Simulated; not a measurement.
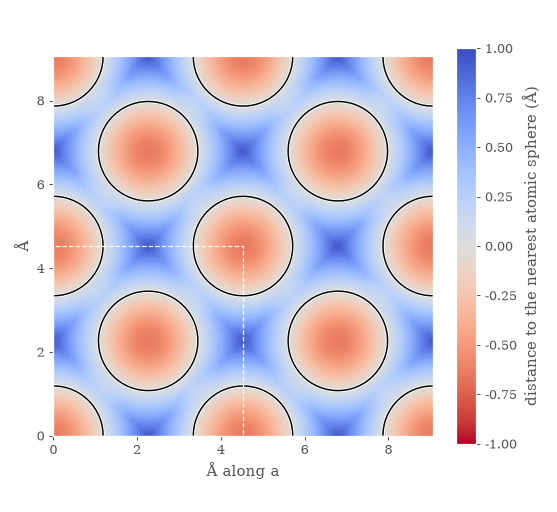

Map of the distance to the nearest atomic sphere in RhO$_{2}$ (P4_2/mnm, No. 136), computed on the section z = 0.250 (parallel to a and b; the dashed line is one cell). The black line marks the spheres' surfaces; positive values are empty space; unlabelled circles belong to atoms above or below the section.

Atoms are hard spheres with covalent radii (Cordero): Rh 1.42 Å, O 0.66 Å.

The cell is taken from the end point of a relaxation with the program, DFT PBE, scalar-relativistic, plane waves, PAW.

```xyz
6
Lattice="4.5283 0.0000 0.0000 0.0000 4.5283 0.0000 0.0000 0.0000 3.1082" Properties=species:S:1:pos:R:3 pbc="T T T"
Rh    0.0000    0.0000    0.0000
Rh    2.2641    2.2641    1.5541
O     1.3894    1.3894    0.0000
O     0.8747    3.6535    1.5541
O     3.6535    0.8747    1.5541
O     3.1389    3.1389    0.0000
```

Q: Where is the largest hole in this section, and how large is it?

A: At 0.000, 0.500, 0.250 (fractional), where the distance reaches 0.97 Å; it is enclosed by 4 Rh (then 4 O) in a distorted tetrahedral arrangement. It is the largest hole of the crystal.

Q: How much of the crystal lies outside the spheres?

A: About 55 % of the cell's volume, and 57 % of this section's area.

Q: What can pass through?

A: The largest sphere that fits anywhere has a diameter of 1.95 Å; the largest that can travel through the crystal, about 1.7 Å.

The PBE cell relaxation behind this (6 atoms in its input) needed 82 s of wall time on one thread of Arm Neoverse V2, with a peak memory of 0.52 GiB. Launch command: `dft run input.yaml --threads 1 --pin off --max-ram 2560MiB --backend cpu --events-out ev --progress --plain --runs-dir out`. The host was shared with other jobs. The program was a development build.
